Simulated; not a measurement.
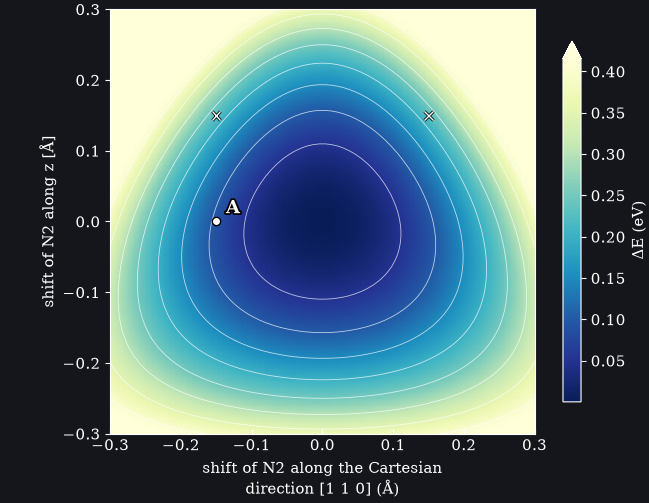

YN (F-43m, No. 216; 2 atoms in the cell). 
- Atom N2 is moved over a plane while all other atoms and the cell stay fixed (its periodic images move with it) (x, y and z along the cube axes).
- Coordinates scanned: (1) shift of N2 along the Cartesian direction [1 1 0]; (2) shift of N2 along z.
- The grid has 5 × 5 points; 12 points were computed and 11 follow by symmetry. At 2 points there is no value.
- Points are written as (first, second).
- Energies are in eV per cell, from the lowest grid point.
- The reference cell is the one listed in the database, not relaxed at this level.
- All numbers below come from DFT r2SCAN, scalar-relativistic, plane waves, PAW. Settings: cutoff 500 eV, k-mesh 10×10×10, gaussian smearing 0.05 eV, no spin polarisation.

The picture shows a smooth colour map with a few white contour lines, crosses at grid points without a value, one colour for all values above the top of the scale, the point A. Between grid points the surface is interpolated.

Which way does the force act at A, and how strong is it?

A, at (−0.15 Å, 0.00 Å), is not a stationary point. The computed force is 1.3 eV/Å in the plane, pointing right in the picture (components 1.2 and −0.3 eV/Å).
